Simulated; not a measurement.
Structure data:

```cif
data_structure
_symmetry_space_group_name_H-M 'P 1'
_symmetry_Int_Tables_number 1
_cell_length_a 6.2873
_cell_length_b 3.7207
_cell_length_c 5.8500
_cell_angle_alpha 90.000
_cell_angle_beta 90.000
_cell_angle_gamma 90.000
_cell_volume 136.85
loop_
_atom_site_label
_atom_site_type_symbol
_atom_site_fract_x
_atom_site_fract_y
_atom_site_fract_z
_atom_site_occupancy
Zr1 Zr 0.00000 0.00000 0.00000 1
S1 S 0.66667 0.00000 0.75080 1
S2 S 0.33333 0.00000 0.24920 1
Zr2 Zr 0.50000 0.50000 0.00000 1
S3 S 0.16667 0.50000 0.75080 1
S4 S 0.83333 0.50000 0.24920 1
```

Q: Say what kind of structure these coordinates give.

A: The structure is one of ZrS2. The symmetry is that of C2/m (No. 12), on a base-centred monoclinic lattice. The cell holds 6 atoms (2 Zr, 4 S), Z = 2. Zr is coordinated by six S in an octahedral arrangement at 2.55 to 2.59 Å. Each S has three Zr in a trigonal pyramidal arrangement at 2.55 to 2.59 Å. Not all metal-metal contacts are counted. The bonds build ZrS2 layers parallel to (001).

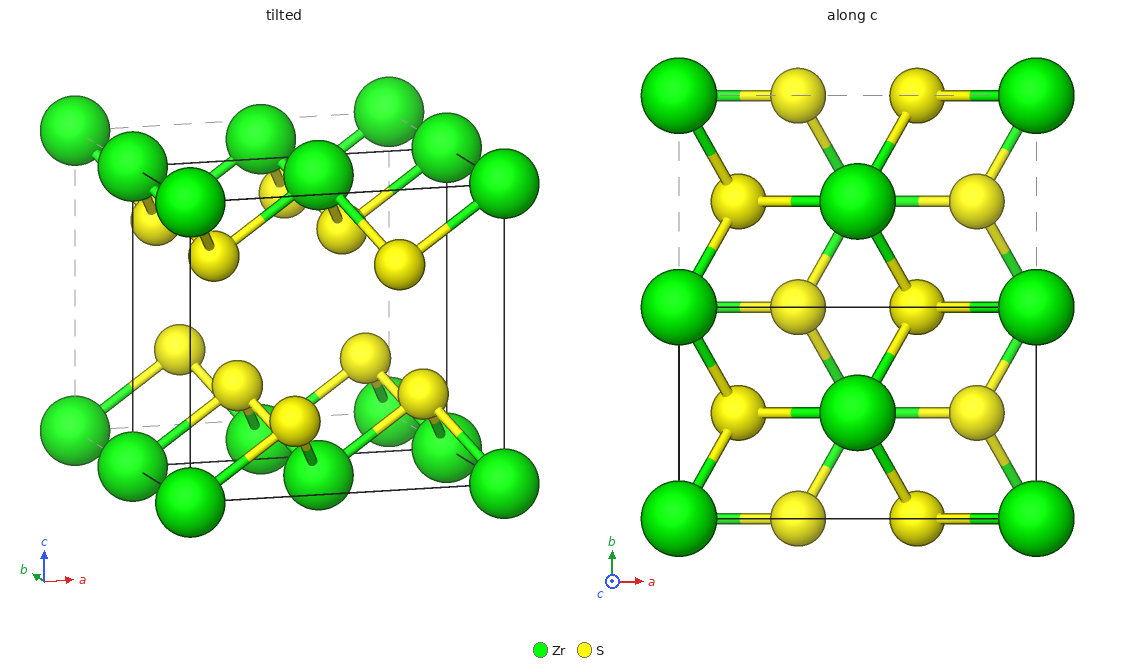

The crystal in a ball-and-stick representation, seen slightly off an axis and along the c axis. The drawing covers 1×2×1 cells, and the solid lines enclose one conventional unit cell. Colours: zirconium green, sulfur yellow.

Starting structure: a structure as deposited in the Crystallography Open Database. The cell was then strained or its atoms displaced on purpose. An electronic-structure calculation with the program was run on it.

Cost: the r2SCAN single point behind this (3 atoms in its input) took 75 s of wall time on one thread of Intel Xeon at 2.5 GHz (Skylake/Cascade Lake), with a peak memory of 0.72 GiB. The command was `dft run input.yaml --threads 1 --pin off --max-ram 2560MiB --backend cpu --events-out ev --progress --plain --runs-dir out`. The host was shared with other jobs. The program was a development build.
